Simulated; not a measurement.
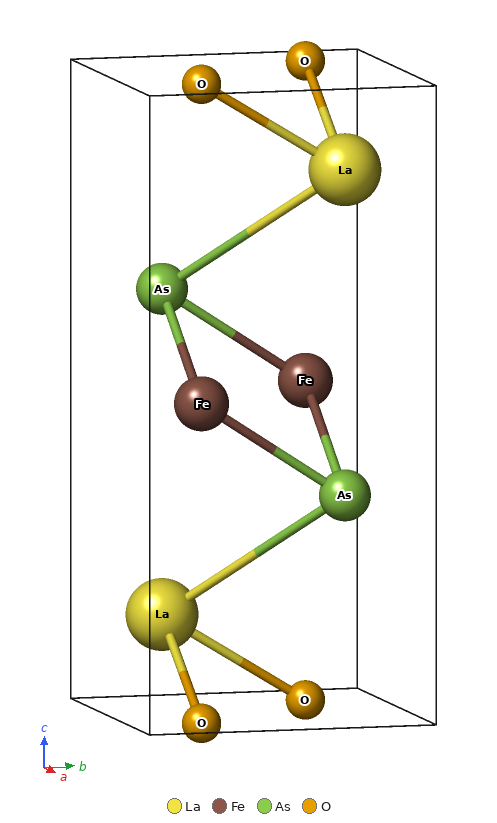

Structure drawing (ball-and-stick), viewed slightly off an axis. The lines enclose the simulation cell; boundary atoms appear with their images.

```
CELL_PARAMETERS angstrom
4.01144 0.00000 0.00000
0.00000 4.01144 0.00000
0.00000 0.00000 8.68914
ATOMIC_POSITIONS crystal
La 0.25000 0.25000 0.14154
La 0.75000 0.75000 0.85846
Fe 0.75000 0.25000 0.50000
Fe 0.25000 0.75000 0.50000
As 0.25000 0.25000 0.65120
As 0.75000 0.75000 0.34880
O 0.75000 0.25000 0.00000
O 0.25000 0.75000 0.00000
```

Level of theory: DFT, PAW plane waves, r2SCAN. Settings were a basis cut at 500 eV, k-point mesh 6×6×3, Fermi-Dirac smearing of 0.1 eV, collinear spins.

Predict the magnetic state of this cell.

In the lowest state found: antiferromagnetic (within this cell). Site moments: 1 Fe +2.6 μB and 1 Fe −2.6 μB. The net spin moment of the whole cell is 0.0 μB.

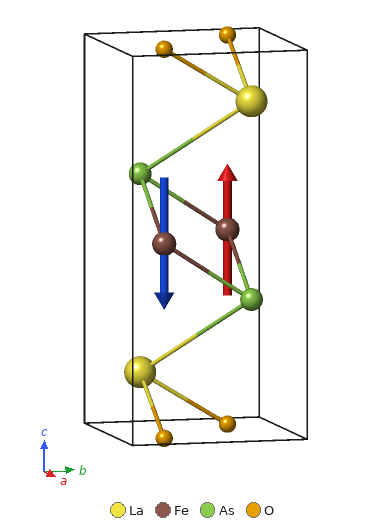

Arrows are the site magnetic moments above 0.25 μB (those induced on non-metal atoms are left out); longer means larger, and red and blue are up and down (without spin-orbit coupling the axis itself is arbitrary).

The picture shows a structure as deposited in the Crystallography Open Database, scaled to 98.2 % of the listed volume; the geometry isn't optimised. It went into a calculation with the program.

At this level of theory the cell isn't at rest (compressed, at 4 GPa), so its distances can differ from those at equilibrium, the more so the softer the solid, and its magnetic state may change on relaxation.

Run time: the run behind this (8 atoms in its input) took 8.2 min of wall time on one thread (processor not recorded). The program was a development build.
